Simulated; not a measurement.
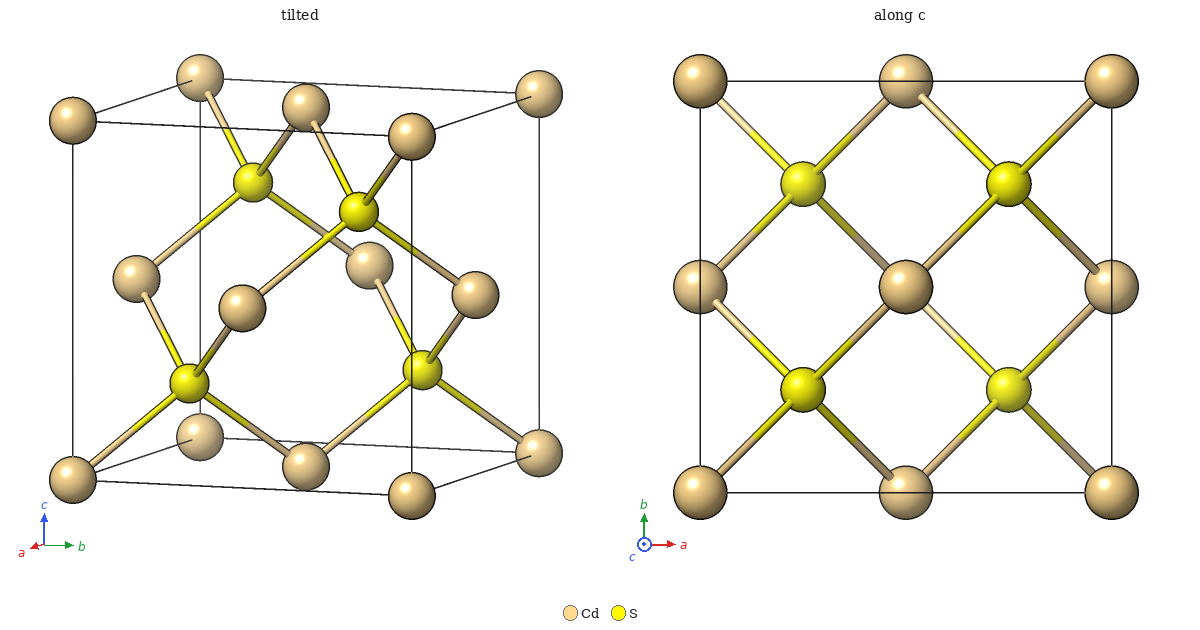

Ball-and-stick representation of a periodic structure, projected slightly off an axis and along the c axis. The lines enclose the conventional unit cell; boundary atoms appear with their images.

CdS, zinc blende (sphalerite type), space group F-43m (No. 216), a = 5.878 Å, b = 5.878 Å, c = 5.878 Å, α = 90.00°, β = 90.00°, γ = 90.00°. The starting point was a structure as deposited in the Crystallography Open Database. Earlier steps of the study may have refined or changed the cell and positions. It went into a calculation with the program.

This one geometry was computed with an electronic-structure code (DFT, plane waves, PAW) at six levels of theory: LDA, PBE, r2SCANh, PBE with spin-orbit coupling, r2SCAN and PBE0. It was relaxed beforehand with r2SCAN.

Q: Which level gives the highest pressure at this volume, and what does that say about its equilibrium volume?

A: Highest: PBE (1.4 GPa) and PBE with spin-orbit coupling (1.3 GPa), which points to the largest equilibrium volume. Lowest, with the smallest volume: LDA (-3.7 GPa). Levels within 0.5 GPa of each other can't be told apart.

Q: How does the band gap change with the level of theory?

A: LDA: a gap of 0.81 eV, direct; PBE with spin-orbit coupling: a gap of 1.08 eV, direct; PBE: a gap of 1.10 eV, direct; r2SCAN: a gap of 1.54 eV, direct; r2SCANh: a gap of 2.12 eV, direct; PBE0: a gap of 2.75 eV, direct.

Q: Collect the results in a table.

A:
| level | cutoff (eV) | k-mesh of the run's cell | gap (eV) | pressure (GPa) |
| --- | --- | --- | --- | --- |
| LDA | 420 | 8×8×8 | 0.81 | -3.7 |
| PBE | 420 | 8×8×8 | 1.10 | 1.4 |
| r2SCANh | 500 | 6×6×6 | 2.12 | -0.3 |
| PBE with spin-orbit coupling | 420 | 8×8×8 | 1.08 | 1.3 |
| r2SCAN | 500 | 8×8×8 | 1.54 | 0.0 |
| PBE0 | 420 | 6×6×6 | 2.75 | 0.1 |

Gaps are taken on the k-mesh, the band path or extra points of each run.

Timing: 6 timed runs behind this (inputs of 2 atoms) took 3 s to 1.9 min of wall time each (median 10 s), on 2 threads (processor not recorded). For example: LDA single point, 3 s; PBE band structure, 4 s; r2SCAN single point, 7.1 s; PBE0 single point, 1.7 min; r2SCANh single point, 1.9 min. Launch command: `dft run input.yaml --threads 2 --pin off --max-ram 2211MiB --backend cpu --events-out ev --progress --plain --runs-dir out`. Each time covers all that its run computed. The program was a development build.
